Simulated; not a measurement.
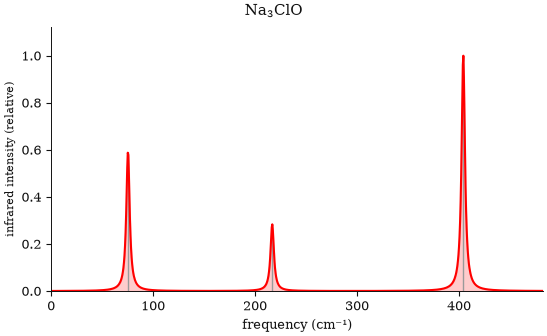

Figure. Infrared spectrum of the zone-centre phonons for Na₃ClO, space group Pm-3m (No. 221). Lines are broadened by Lorentzians of 4 cm⁻¹ full width; the spectrum is scaled to its strongest line. These are zero-field (TO) frequencies; inactive modes don't show.

The strongest infrared line is at 404.1 cm⁻¹, followed by 75.4 (59 % of it) and 216.8 (28 % of it).

Calculation: perturbation theory at the zone centre of a relaxed insulator, optical modes (intensities summed over a level), dielectric tensors and Born charges, a negative frequency is imaginary, spin-unpolarised plane waves. Level: PBEsol.

```tsv
setting	value
periodic directions	3
potentials	PAW
wave cutoff	420 eV
k mesh	6×6×6
```

Structure:
```
CELL_PARAMETERS angstrom
4.47601 0.00000 0.00000
0.00000 4.47601 0.00000
0.00000 0.00000 4.47601
ATOMIC_POSITIONS crystal
Na 0.50000 0.00000 0.00000
Na 0.00000 0.50000 0.00000
Na 0.00000 0.00000 0.50000
Cl 0.50000 0.50000 0.50000
O 0.00000 0.00000 0.00000
```

Timing: the PBEsol phonon run behind this took 65 s (wall time) on 2 threads of AMD EPYC 7R13 (Zen 3). The command was `dft run input.yaml --threads 2 --pin off --max-ram 29491MiB --backend cpu --events-out ev --progress --plain --runs-dir out`. The host was shared, so the time is rough. The program was a development build.
